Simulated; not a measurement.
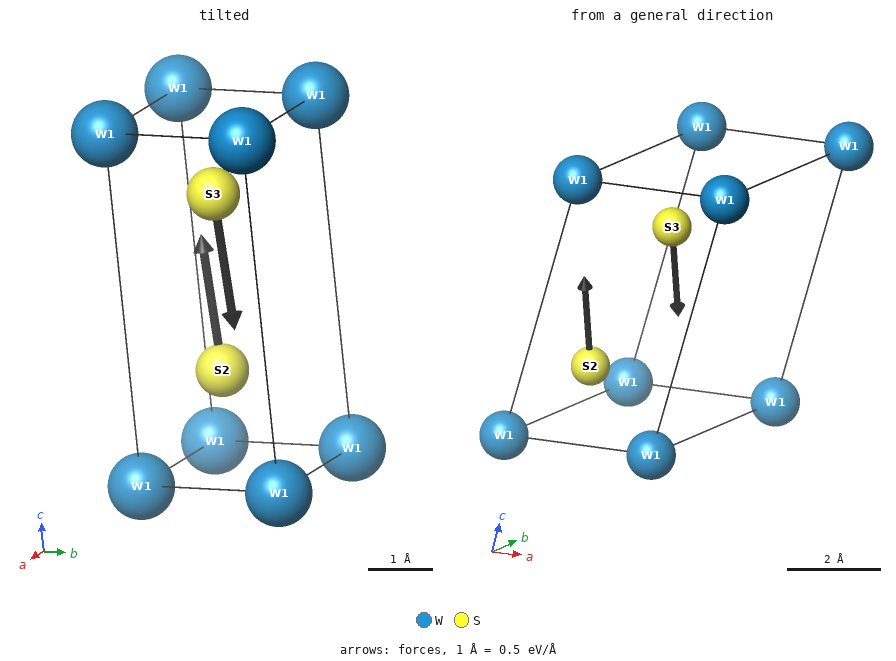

The crystal in a spheres-only representation, seen slightly off an axis and from a general direction. The lines enclose the cell (the run's own, in a reduced setting); boundary atoms appear with their images. The arrows are the computed forces on the atoms.

System: WS2. Calculation details: DFT r2SCAN, scalar-relativistic, plane waves, PAW; a plane-wave cutoff of 500 eV, k-points about 0.18 Å⁻¹ apart, Gaussian smearing of 0.05 eV, no spin polarisation.

Question: Has this structure been optimised to equilibrium?

Answer: No. The atoms still feel forces of up to about 0.91 eV/Å, far above a usual threshold of 0.01 to 0.03 eV/Å.

Question: Where does the largest force act?

Answer: S2 and S3, about 0.91 eV/Å.

Provenance: a structure as deposited in the Crystallography Open Database. The cell was then strained or its atoms displaced on purpose. It went into a calculation with the program.

The r2SCAN single point behind this (3 atoms in its input) needed 38 s of wall time on 2 threads of Intel Xeon at 2.5 GHz (Skylake/Cascade Lake), with a peak memory of 0.69 GiB. The host was shared, and the program was a development build.
